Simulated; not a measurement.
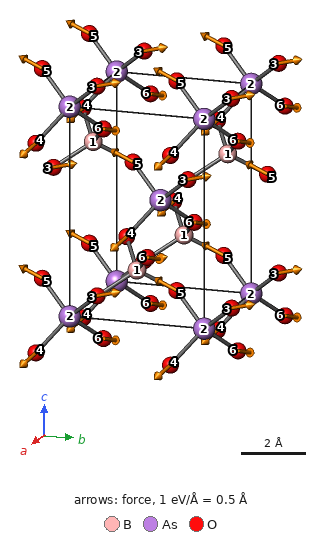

Starting geometry of solid BAsO₄ (set up in I-4) (coarse preliminary run) with the computed forces as orange arrows. A ball-and-stick model of the conventional cell (2 times the calculation's cell), seen slightly off an axis. Lengths and directions refer to the drawn axes.

The calculation used DFT PBE, scalar-relativistic, plane waves, PAW. Settings: plane-wave cutoff 420 eV; k-point mesh 6 × 6 × 6; occupations gaussian; smearing width 0.1 eV; no spin polarisation; cell and atoms relaxed; force threshold 0.05 eV/Å; at most 80 steps.

What follows when this structure is relaxed?

Answer. It isn't relaxed: the largest force vector, on O atoms, is 1.91 eV/Å. The final displacements follow the starting forces only in part (cosine between the two patterns 0.52). After 4 accepted moves (6 points after the start) the energy has fallen by 50.8 meV per atom. Largest force component: 1.8 eV/Å at the start, 0.0062 eV/Å at the end. The pressure goes from 10.04 to −0.05 GPa. At 2 points the geometry stayed and the basis and grid were re-selected for the new cell (energy shift of 4.1 meV per atom at most each time). The largest moves relative to the cell, 0.092 Å, are those of O3, O4, O5 and O6. O6 goes roughly along [−3 −1 1]. As and B stay in place. The drawn cell changes as follows: a = b 4.458 → 4.571 Å (+2.5 %), c 6.796 → 6.875 Å (+1.2 %); the volume changes by +6.4 %. Among the contacts that change: As2–O3 1.661 → 1.711 Å, B1–O3 1.487 → 1.480 Å. Among the angles between lasting bonds that change: O3–B1–O5 119.7° → 114.2°, O3–As2–O5 110.1° → 115.4°, O3–As2–O4 109.2° → 106.6°. The space group stays I-4 (No. 82). Cost: 30 s on 2 threads of Arm Neoverse V1, with other jobs on the host, peak memory 0.41 GiB.
